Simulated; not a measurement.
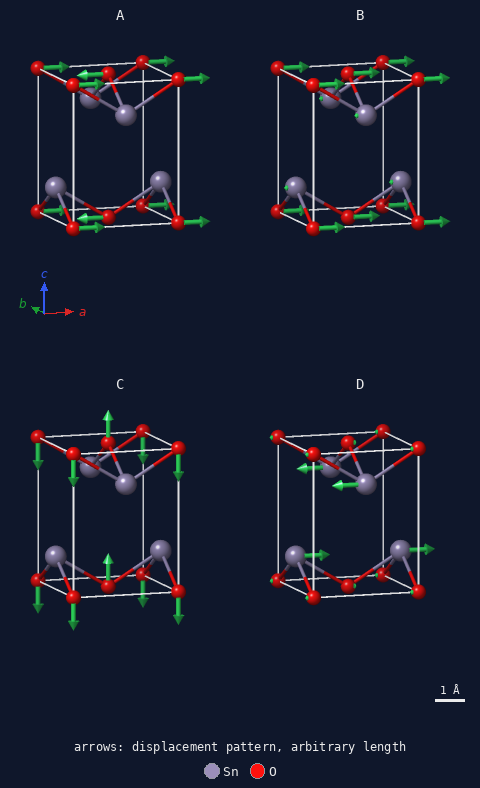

Four optical modes of a crystal of SnO at the zone centre, in no order (one member of each degenerate set). Displacements are drawn as green arrows; their common scale and sign are arbitrary. A ball-and-stick model of the cell of the calculation, seen slightly off an axis.

These are results of DFT PBE, scalar-relativistic, plane waves, PAW, not measurements. Settings: plane-wave cutoff 420 eV; k-point mesh 10 × 10 × 8; occupations fixed; no spin polarisation.

Frequencies are those without the non-analytic (LO–TO) term.

Q: Order them from the lowest to the highest frequency (imaginary ones first).

A: D (105 cm⁻¹), B (240 cm⁻¹), C (326 cm⁻¹), A (429 cm⁻¹). D, E_g: All motion is along a; atoms of one kind move against one another, with no net shift of any sublattice. B, E_u: The O sublattice moves against the Sn sublattice, along a; it stretches short O–Sn bonds (2.25 Å); the kinetic energy is shared as O 88 %, Sn 12 %. C, B₁g: The Sn atoms stay at rest; all motion is along c; atoms of one kind move against one another, with no net shift of their sublattice. A, E_g: The Sn atoms hardly move; all motion is along a; atoms of one kind move against one another, with no net shift of their sublattice; it stretches short O–Sn bonds (2.25 Å).

Limits of the set-up: without a dispersion correction the spacing of layers or molecules that only dispersion holds together is unreliable.

Timing: the PBE phonon run behind this took 6.7 min (wall time) on one thread of Intel Xeon 6975P-C (Granite Rapids), with a peak memory of 1.9 GiB. The command was `dft run input.yaml --threads 1 --pin off --max-ram 2560MiB --backend cpu --events-out ev --progress --plain --runs-dir out`. The host was shared, and the program was a development build.
